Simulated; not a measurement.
# Run report: KEuS₂, single-point calculation

- system: KEuS₂ (4 atoms in the cell)
- method: DFT, LDA, PAW with the program's default frozen-core files, scalar-relativistic, spin-polarised

The structure derives from an entry of the Crystallography Open Database. It belongs to a series of runs on one base structure; here: free moments from the typed start, PAW files. Figures and captions count atoms from 1; the log counts them from 0 in places.

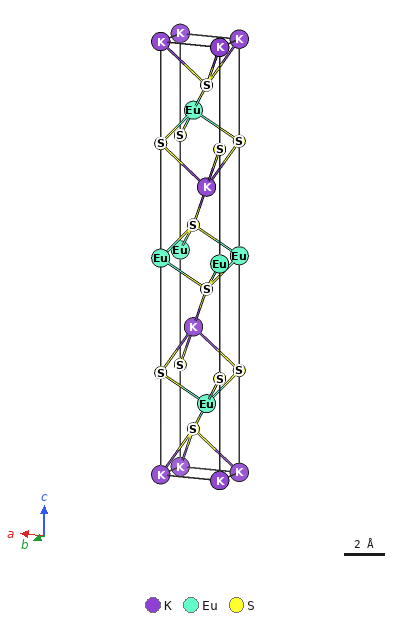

**Figure 1.** The input geometry (ball-and-stick view of the cell 3 times as large as that of the calculation, set on its symmetry axes, seen at an oblique angle). An atom can appear more than once, as a periodic image.

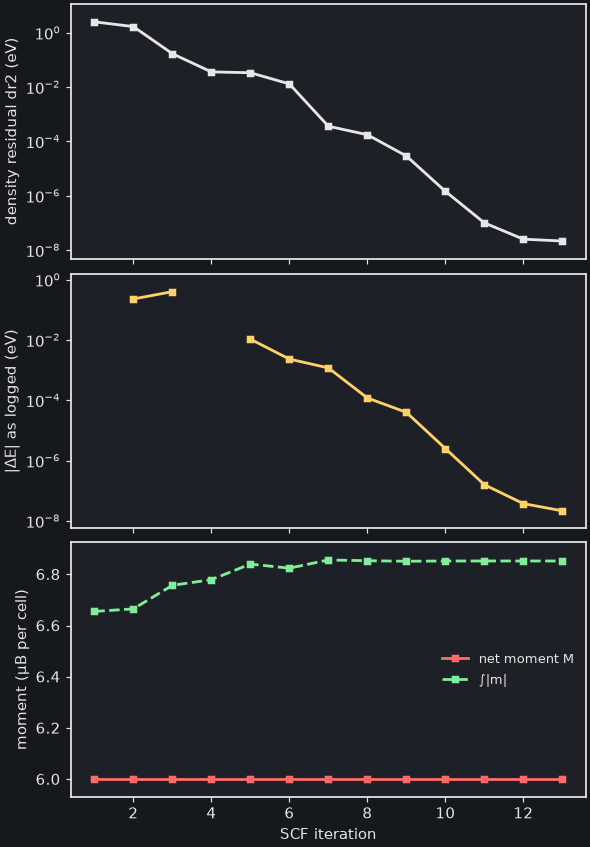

**Figure 2.** Convergence of the self-consistent field: density residual dr2, size of the energy change and magnetic moment against the SCF iteration. The residual falls at every step. The net moment stays at 6.0 μB per cell.

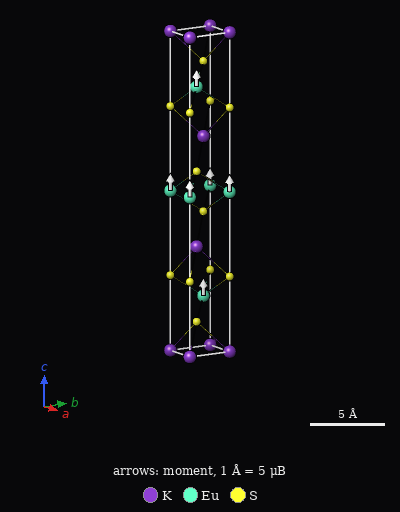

**Figure 3.** Magnetic moments of the sites as white arrows (ball-and-stick view of the cell 3 times as large as that of the calculation, set on its symmetry axes, seen slightly off an axis); small moments hardly show. The run is collinear, so the axis drawn is arbitrary. Site moments: Eu2 (6.30 μB); S3, S4 (−0.17 μB). They are counted near the atoms and needn't add up to the moment of the cell. Atoms are counted from 1 in the order of the input.

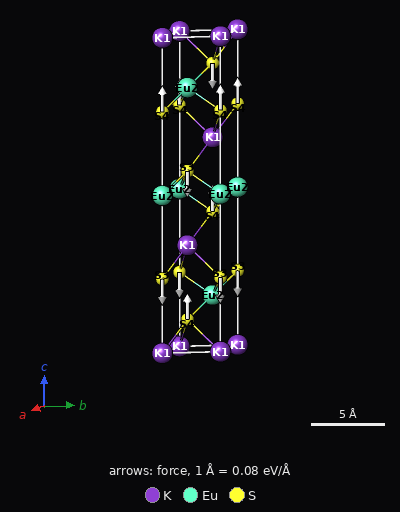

**Figure 4.** Forces on the atoms as white arrows (ball-and-stick view of the cell 3 times as large as that of the calculation, set on its symmetry axes, seen slightly off an axis; atoms are numbered from 1 in the order of the input). The largest act on S3, S4 (0.15 eV/Å). The geometry is not a stationary point of this energy.

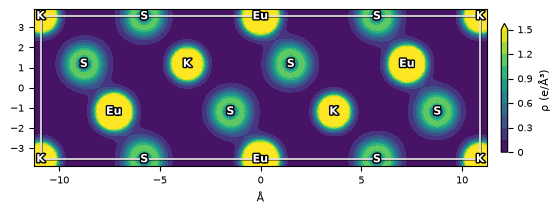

**Figure 5.** Valence charge density (pseudo) on the (110) plane of the conventional cell. Atoms in the plane: K, Eu and S. Eu–S (2.80 Å): ρ is about 0.29 e/Å³ halfway. K–S (3.19 Å): ρ at the midpoint is about 0.1 e/Å³. Away from the nuclei the density in this plane falls to 0.01 e/Å³ at its lowest. Core electrons are frozen (PAW), so the fields are smoothed inside the atomic spheres.

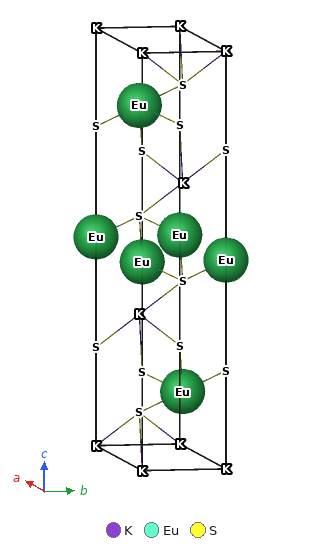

**Figure 6.** Isosurface of the spin density (up minus down) at +0.06 e/Å³ (green), seen at an oblique angle. Sticks mark near contacts. The outline is the cell set on symmetry axes. The cell of the calculation (4 atoms) carries 6.0 μB net.

The input and output of the run follow.

Input file:
```yaml
crystal:
  lattice:
    - [2.04905, 1.1830195691, 7.2737333333]
    - [-2.04905, 1.1830195691, 7.2737333333]
    - [0.0, -2.3660391382, 7.2737333333]
  atoms:
    - { symbol: K, position: [0.0, 0.0, 0.0] }
    - { symbol: Eu, position: [0.5, 0.5, 0.5], spin: 7.0 }
    - { symbol: S, position: [0.23536, 0.23536, 0.23536] }
    - { symbol: S, position: [0.76464, 0.76464, 0.76464] }
magnetization:
  spin_polarized: true
kpoints:
  mp_grid: { grid: [8, 8, 8] }
scf:
  occupations: { method: fermi_dirac, width: 0.05 }
hamiltonian:
  xc: lda
  pseudopotentials: { kind: paw }
output:
  forces: true
  stress: true
  eigenvalues: true
  write_density: true
  write_potential: true
  elf: true
  volumetric_format: npy
```

Launch command:
```bash
dft run input.yaml --threads 2 --pin off --max-ram 6144MiB --backend cpu --events-out ev --progress --plain --runs-dir out
```

The program's output:
```
basis.fft_grid_basis auto: the FFT boxes are laid along the combinations [[1, -1, 0], [0, 1, 0], [0, -1, 1]] of the cell's own vectors, 4.098, 7.649 and 4.098 Å long. The dense box has 30×54×30 points. Along the cell's own vectors, as sized, it would have 54×54×54, 3.24 times as many. Of the 12 symmetry operations that the crystal satisfies within crystal.symmetry.tolerance (time reversal apart; of a slab, those that keep its plane) the dense box along the cell's own vectors carries 12, and the one as laid loses 8 of those. basis.fft_grid_basis: typed keeps the cell's own vectors: state it where this run's energies or levels are differenced outside the engine with another run's, or held beside a run that keeps those vectors. Those combinations have planes normal to reciprocal vector 3, as the cell's own vectors have. Each planar average written beside output.write_density, output.write_potential has a row for each plane of the box: 30. The volumetric files lie along those combinations, not along the cell's own vectors: a cube or XSF file states them, and fields.json those of NumPy files.
Engine: dft, aarch64-unknown-linux-gnu
Pseudopotentials: kind: paw
Pseudopotential: K, paw, valence charge 9, recommended cutoff 420 eV (normal), K.paw
Pseudopotential: Eu, paw, valence charge 17, recommended cutoff 420 eV (normal), Eu.paw
Pseudopotential: S, paw, valence charge 6, recommended cutoff 420 eV (normal), S.paw
Functional definition: SPW92
  exchange = slater_x
  correlation = pw_c
Crystal: 4 atoms, lattice volume = 105.792 Å³
Basis set: ecut = 420 eV, 2029 PW (Γ), FFT grids on a1−a2, a2, −a2+a3
Bands: 27, of which v1, the nominal top of the filled ones, is band 19 counted from 1 (18 counted from 0)
Symmetry: 12 space group operations
Space group: R-3m (ITA 166), of the structure as read, at distance tolerance 4.7e-5 Å
Magnetic group: BNS 166.97 (UNI 1327), of the structure as read, at distance tolerance 4.7e-5 Å
k-points: 65 of 512
Non-local potential: K, projectors of the file, l = 0: 3, l = 1: 2, l = 2: 2
Non-local potential: Eu, projectors of the file, l = 0: 3, l = 1: 2, l = 2: 2, l = 3: 3
Non-local potential: S, projectors of the file, l = 0: 2, l = 1: 2, l = 2: 2
PAW form: soft (Blöchl's): semilocal exchange-correlation on the pseudo side does not see the compensation charge
PAW frozen core: K, regenerated for the run's functional, and the local potential with it (the file was generated under x = pbe(κ = 0.804, μ = 0.2195149727645171), c = pbe(β = 0.06672455060314922))
PAW frozen core: Eu, regenerated for the run's functional, and the local potential with it (the file was generated under x = pbe(κ = 0.804, μ = 0.2195149727645171), c = pbe(β = 0.06672455060314922))
PAW frozen core: S, regenerated for the run's functional, and the local potential with it (the file was generated under x = pbe(κ = 0.804, μ = 0.2195149727645171), c = pbe(β = 0.06672455060314922))
PAW one-centre angular grid: K, 110 points (default); XC on 64 Gauss nodes
PAW one-centre angular grid: Eu, 590 points (default); XC on 64 Gauss nodes
PAW one-centre angular grid: S, 110 points (default); XC on 64 Gauss nodes
Initial density: superposition of atomic densities (chi_scale 0.1, normalization cell, long waves kept (reshape's long-wave potential 0.18 eV rms))
Starting moments: Σ|m| = 7 μB on 1 of 4 sites
Initial wavefunctions: pseudopotential atomic-orbital guess
Functional: x = slater, c = lda
SCF iter   1: F=—  HF=-11808.411318 eV  |F-HF|=—  |Δ(HF+E_count)|=         —  Δρ=1.95e-2 (↑1.95e-2 ↓1.84e-2)  dr2=2.50e0  dr2_m=1.49e-1  M=6.000 μB ∫|m|=6.655 μB  β_m=0.30  ethr=3.10e-3  ⟨swp⟩=7.9  Hψ=18108  notcnv=0
Mixer restart at iter 1: flushing history
preconditioner: auto → Kerker (q_TF=auto, 2.300 Å⁻¹)  [metal: Δε(μ)=0.009 eV  Ē_g=11.697 eV  σ=0.050 eV  W_gap=0.05  n_scr=28 (ndim 8)  ℏωp=21.1 eV  f_vac=0.000  D(μ)=5.69/eV (n_scr^D=48)]
spin=Collinear: Kerker preconditioning applied to the charge; magnetization (m = ρ↑ − ρ↓) channel mixes plain (no charge-response kernel on spin).
SCF iter   2: F=—  HF=-11808.183077 eV  |F-HF|=—  |Δ(HF+E_count)|=   2.28e-1  Δρ=1.42e-2 (↑1.42e-2 ↓1.33e-2)  dr2=1.67e0  dr2_m=7.33e-2  M=6.000 μB ∫|m|=6.665 μB  β_m=0.65  ethr=3.10e-3  ⟨swp⟩=1.9  Hψ=5196  notcnv=0  defer=141
SCF iter   3: F=—  HF=-11807.784361 eV  |F-HF|=—  |Δ(HF+E_count)|=   3.99e-1  Δρ=4.98e-3 (↑4.98e-3 ↓3.24e-3)  dr2=1.68e-1  dr2_m=4.31e-3  M=6.000 μB ∫|m|=6.757 μB  β_m=0.78  ethr=3.10e-3  ⟨swp⟩=3.2  Hψ=7523  notcnv=0  defer=157
SCF iter   4: F=—  HF=-11807.784439 eV  |F-HF|=—  |Δ(HF+E_count)|=         —  Δρ=2.72e-3 (↑2.72e-3 ↓1.57e-3)  dr2=3.59e-2  dr2_m=2.00e-3  M=6.000 μB ∫|m|=6.779 μB  β_m=0.78  ethr=4.42e-4  ⟨swp⟩=3.6  Hψ=7441  notcnv=0  defer=154
Mixer restart at iter 4: flushing history
SCF iter   5: F=—  HF=-11807.773792 eV  |F-HF|=—  |Δ(HF+E_count)|=   1.06e-2  Δρ=4.47e-3 (↑4.47e-3 ↓9.02e-4)  dr2=3.35e-2  dr2_m=4.20e-3  M=6.000 μB ∫|m|=6.840 μB  β_m=0.62  ethr=9.46e-5  ⟨swp⟩=3.2  Hψ=7678  notcnv=0  defer=159
SCF iter   6: F=—  HF=-11807.771473 eV  |F-HF|=—  |Δ(HF+E_count)|=   2.32e-3  Δρ=1.06e-3 (↑1.06e-3 ↓8.27e-4)  dr2=1.30e-2  dr2_m=9.07e-5  M=6.000 μB ∫|m|=6.824 μB  β_m=0.81  ethr=8.81e-5  ⟨swp⟩=2.7  Hψ=7083  notcnv=0  defer=158
SCF iter   7: F=—  HF=-11807.770290 eV  |F-HF|=—  |Δ(HF+E_count)|=   1.18e-3  Δρ=1.66e-4 (↑1.66e-4 ↓1.66e-4)  dr2=3.60e-4  dr2_m=2.52e-6  M=6.000 μB ∫|m|=6.856 μB  β_m=0.91  ethr=3.41e-5  ⟨swp⟩=2.3  Hψ=6848  notcnv=0  defer=160
SCF iter   8: F=—  HF=-11807.770409 eV  |F-HF|=—  |Δ(HF+E_count)|=   1.19e-4  Δρ=2.53e-4 (↑2.53e-4 ↓5.20e-5)  dr2=1.75e-4  dr2_m=1.25e-5  M=6.000 μB ∫|m|=6.853 μB  β_m=0.95  ethr=9.48e-7  ⟨swp⟩=2.9  Hψ=6006  notcnv=0  defer=156
SCF iter   9: F=—  HF=-11807.770449 eV  |F-HF|=—  |Δ(HF+E_count)|=   3.97e-5  Δρ=4.91e-5 (↑4.91e-5 ↓3.71e-5)  dr2=2.89e-5  dr2_m=3.23e-7  M=6.000 μB ∫|m|=6.851 μB  β_m=0.98  ethr=4.60e-7  ⟨swp⟩=2.0  Hψ=6216  notcnv=0  defer=156
SCF iter  10: F=—  HF=-11807.770446 eV  |F-HF|=—  |Δ(HF+E_count)|=   2.50e-6  Δρ=1.21e-5 (↑1.21e-5 ↓1.09e-5)  dr2=1.45e-6  dr2_m=5.14e-9  M=6.000 μB ∫|m|=6.852 μB  β_m=0.99  ethr=7.62e-8  ⟨swp⟩=2.0  Hψ=4319  notcnv=0  defer=156
SCF iter  11: F=—  HF=-11807.770446 eV  |F-HF|=—  |Δ(HF+E_count)|=   1.58e-7  Δρ=4.91e-6 (↑4.91e-6 ↓3.48e-6)  dr2=1.00e-7  dr2_m=2.88e-9  M=6.000 μB ∫|m|=6.852 μB  β_m=0.99  ethr=3.81e-9  ⟨swp⟩=2.3  Hψ=4946  notcnv=0  defer=156
SCF iter  12: F=—  HF=-11807.770446 eV  |F-HF|=—  |Δ(HF+E_count)|=   3.73e-8  Δρ=3.07e-6 (↑3.07e-6 ↓1.06e-6)  dr2=2.51e-8  dr2_m=1.68e-9  M=6.000 μB ∫|m|=6.852 μB  β_m=1.00  ethr=2.63e-10  ⟨swp⟩=2.1  Hψ=4836  notcnv=0  defer=156
SCF iter  13: F=-11807.770446 eV  HF=-11807.770446 eV  |F-HF|=2.01e-8  |Δ(HF+E_count)|=   2.15e-8  Δρ=3.66e-6 (↑3.66e-6 ↓4.21e-7)  dr2=2.15e-8  dr2_m=2.89e-9  M=6.000 μB ∫|m|=6.852 μB  ethr=6.59e-11  ⟨swp⟩=11.7  Hψ=25459  notcnv=0
SCF 1 converged in 13 iterations: F = -11807.770446 eV  dr2 = 2.15e-8
  greatest PAW one-centre occupation: 1.000 electrons in one spin orbital (limit 2), on the Eu atom at site 1 (counted from 0), in its partial waves of l = 0
the search or the solves at the SCF's close seem to have found levels that the self-consistency loop had missed (the run counts 2). By its estimate they hold under 1e-12 electrons; where the run keeps them, the occupations were computed again with them
SCF converged after 13 iterations
Magnetization: 6.0000 μB (22.0000 up, 16.0000 down)
Absolute magnetization: 6.8517 μB (∫|ρ↑−ρ↓|, with the PAW one-centre terms)
Spin contamination: 0.2852 ħ² per cell (⟨S²⟩ above its minimum at these occupations)
Per-site moments (μB) at R_I (Å): [(-0.006652302534653285, 1.31539900225784), (6.295214741790813, 1.1553723065663388), (-0.17428111122280954, 1.1553723065663397), (-0.17428111122281026, 1.1553723065663388)]
Free energy (F): -11807.770446 eV
Harris-Foulkes:  -11807.770446 eV  (|F-HF|=2.01e-8)
Internal energy: -11807.735989 eV  (E = F + TS)
E sigma→0 (E₀):  -11807.753218 eV
Entropy (-TS):   -0.034457 eV (-8.614 meV/atom)
Fermi energy:    6.005117 eV
--- Per-component energies (eV) ---
  E_band       = -156.672956
  E_kinetic    = 831.633461
  E_local      = -3213.955676  (includes V_loc(G=0)·N_el)
  E_nonlocal   = 528.251211
  E_hartree    = 1248.817665
  E_xc         = -508.101942
  E_vxc        = -550.289827  (∫ρ·V_xc dr)
  E_paw        = -8055.640256  (= ΣΔE_a)
  E_vpaw       = -249.939872  (= ΣTr[D̂ρ^β])
  E_aug_tail   = 0.000000  (compensation charges beyond the density's cutoff)
  E_ewald      = -2640.439237
  E_core_change = 1.698783  (= ΣΔE_core)
  E_smearing   = -0.034457  (= −TS)
  E_closure    = -0.000000  (closes the sum)
  Σ components = -11807.770446   (vs F -11807.770446, Δ=0.00e0)
--- Forces (eV/Å), atoms counted from 1 ---
  atom   1  K     -0.00000000     0.00000000     0.00000000
  atom   2  Eu     0.00000000     0.00000000    -0.00000000
  atom   3  S      0.00000000    -0.00000000    -0.15088036
  atom   4  S     -0.00000000     0.00000000     0.15088036
  max |Σ_I F_I| component: 2.53e-30 eV/Å
--- Stress (GPa, compression-positive) ---
       -2.219894       0.000000      -0.000000
        0.000000      -2.219894       0.000000
       -0.000000       0.000000      -2.611279
  P = ⅓ Tr σ = -2.3504 GPa (-23.504 kbar)
--- Band table (eV; the first three rows and the last of 130) ---
  k-point 0 ↑: bands = ["-34.5880", "-22.7292", "-13.3099", "-13.1160", "-13.1160", "-6.6010", "-6.3744", "-6.3744", "-5.3167", "-4.2629", "3.0305", "4.2952", "4.2952", "4.8822", "5.0121", "5.0121", "5.6118", "5.6118", "5.6157", "5.6161", "6.4103", "6.5428", "6.5428", "9.4515", "9.5765", "9.5765", "9.7942"]
  k-point 1 ↑: bands = ["-34.5862", "-22.7264", "-13.2968", "-13.1653", "-13.1252", "-6.5814", "-6.4325", "-6.3825", "-5.1763", "-4.3310", "3.2027", "4.1658", "4.3408", "4.7909", "4.9639", "4.9947", "5.6062", "5.6145", "5.6224", "5.6267", "6.1320", "6.3623", "6.3799", "9.4266", "9.7899", "9.9177", "10.2556"]
  k-point 2 ↑: bands = ["-34.5817", "-22.7195", "-13.2868", "-13.2588", "-13.1473", "-6.5625", "-6.5173", "-6.4021", "-4.8823", "-4.4655", "3.5233", "4.0042", "4.2557", "4.4363", "4.9428", "5.0155", "5.5858", "5.6194", "5.6341", "5.6439", "5.7650", "6.1301", "6.1735", "9.0923", "10.3771", "10.6196", "10.8764"]
  k-point 64 ↓: bands = ["-31.8962", "-22.7337", "-11.3869", "-11.1004", "-11.1004", "-6.7114", "-6.3799", "-6.3799", "-5.0724", "-4.5940", "3.5432", "4.3668", "4.3668", "4.4801", "5.5035", "5.5035", "9.5762", "9.9435", "9.9435", "9.9964", "10.0456", "10.0946", "10.0946", "10.1522", "10.2638", "10.2638", "11.0028"]
```

File rho_z.tsv:
```
# z_ang	rho[e/angstrom^3]	rho_spin[e/angstrom^3]
# format = dft-planar-average/11
# lattice	2.049050000	1.183019569	7.273733333
# lattice	-2.049050000	1.183019569	7.273733333
# lattice	0.000000000	-2.366039138	7.273733333
# sites	4
# site	19	0.000000000	0.000000000	0.000000000
# site	63	0.000000000	0.000000000	10.910600000
# site	16	0.000000000	0.000000000	5.135837632
# site	16	0.000000000	0.000000000	16.685362368
0.000000	3.731656e-1	-3.481692e-3
0.254963	3.694239e-1	-3.524259e-3
0.509925	3.570080e-1	-3.602663e-3
0.764888	3.344361e-1	-3.582527e-3
1.019850	3.037415e-1	-3.273488e-3
1.274813	2.717126e-1	-2.462997e-3
1.529776	2.474680e-1	-9.217370e-4
1.784738	2.388058e-1	1.744432e-3
2.039701	2.498544e-1	6.625070e-3
2.294663	2.807325e-1	1.656398e-2
2.549626	3.286608e-1	3.706141e-2
2.804589	3.891560e-1	7.487871e-2
3.059551	4.557873e-1	1.325070e-1
3.314514	5.187249e-1	2.009940e-1
3.569476	5.648610e-1	2.587093e-1
3.824439	5.819438e-1	2.815054e-1
4.079402	5.648610e-1	2.587093e-1
4.334364	5.187249e-1	2.009940e-1
4.589327	4.557873e-1	1.325070e-1
4.844290	3.891560e-1	7.487871e-2
5.099252	3.286608e-1	3.706141e-2
5.354215	2.807325e-1	1.656398e-2
5.609177	2.498544e-1	6.625070e-3
5.864140	2.388058e-1	1.744432e-3
6.119103	2.474680e-1	-9.217370e-4
6.374065	2.717126e-1	-2.462997e-3
6.629028	3.037415e-1	-3.273488e-3
6.883990	3.344361e-1	-3.582527e-3
7.138953	3.570080e-1	-3.602663e-3
7.393916	3.694239e-1	-3.524259e-3
```

File v_z.tsv:
```
# z_ang	v_es[eV]	v_tot_up[eV]	v_tot_dn[eV]
# format = dft-planar-average/11
# xc	lda
# density_cutoff_ev	1680
# datasets	K=:simpson_from_first_knot:soft:shift=-888019	Eu=:simpson_from_first_knot:soft:shift=-2155964	S=:simpson_from_first_knot:soft:shift=-1176600
# lattice	2.049050000	1.183019569	7.273733333
# lattice	-2.049050000	1.183019569	7.273733333
# lattice	0.000000000	-2.366039138	7.273733333
# sites	4
# site	19	0.000000000	0.000000000	0.000000000
# site	63	0.000000000	0.000000000	10.910600000
# site	16	0.000000000	0.000000000	5.135837632
# site	16	0.000000000	0.000000000	16.685362368
0.000000	4.872826e0	-4.834026e0	-4.877976e0
0.254963	4.765915e0	-4.914892e0	-4.957326e0
0.509925	4.528746e0	-5.079687e0	-5.117479e0
0.764888	4.317924e0	-5.192645e0	-5.222309e0
1.019850	4.236493e0	-5.179521e0	-5.197098e0
1.274813	4.277014e0	-5.066165e0	-5.067553e0
1.529776	4.337399e0	-4.958597e0	-4.940358e0
1.784738	4.292180e0	-4.979002e0	-4.939840e0
2.039701	4.072783e0	-5.192755e0	-5.134850e0
2.294663	3.732594e0	-5.547083e0	-5.475730e0
2.549626	3.401322e0	-5.914161e0	-5.835552e0
2.804589	3.195150e0	-6.175397e0	-6.094068e0
3.059551	3.153191e0	-6.278963e0	-6.196823e0
3.314514	3.215688e0	-6.265264e0	-6.182596e0
3.569476	3.283977e0	-6.223002e0	-6.139856e0
3.824439	3.309230e0	-6.204989e0	-6.121650e0
4.079402	3.283977e0	-6.223002e0	-6.139856e0
4.334364	3.215688e0	-6.265264e0	-6.182596e0
4.589327	3.153191e0	-6.278963e0	-6.196823e0
4.844290	3.195150e0	-6.175397e0	-6.094068e0
5.099252	3.401322e0	-5.914161e0	-5.835552e0
5.354215	3.732594e0	-5.547083e0	-5.475730e0
5.609177	4.072783e0	-5.192755e0	-5.134850e0
5.864140	4.292180e0	-4.979002e0	-4.939840e0
6.119103	4.337399e0	-4.958597e0	-4.940358e0
6.374065	4.277014e0	-5.066165e0	-5.067553e0
6.629028	4.236493e0	-5.179521e0	-5.197098e0
6.883990	4.317924e0	-5.192645e0	-5.222309e0
7.138953	4.528746e0	-5.079687e0	-5.117479e0
7.393916	4.765915e0	-4.914892e0	-4.957326e0
```

Key numbers:

- outcome: converged
- space group (tolerance 0.01 Å): R-3m (166)
- electrons treated: 38
- free energy: −11807.7704 eV
- Fermi energy: 6.005 eV
- net moment of the cell: 6.00 μB
- integrated absolute moment: 6.85 μB
- pressure: −2.35 GPa
- largest force (length of the vector): 0.151 eV/Å
- hardware: 2 threads of Arm Neoverse V1, 24 GiB of memory available, shared host
- wall time: 25 s (CPU time 47 s)
- peak memory: 0.54 GiB
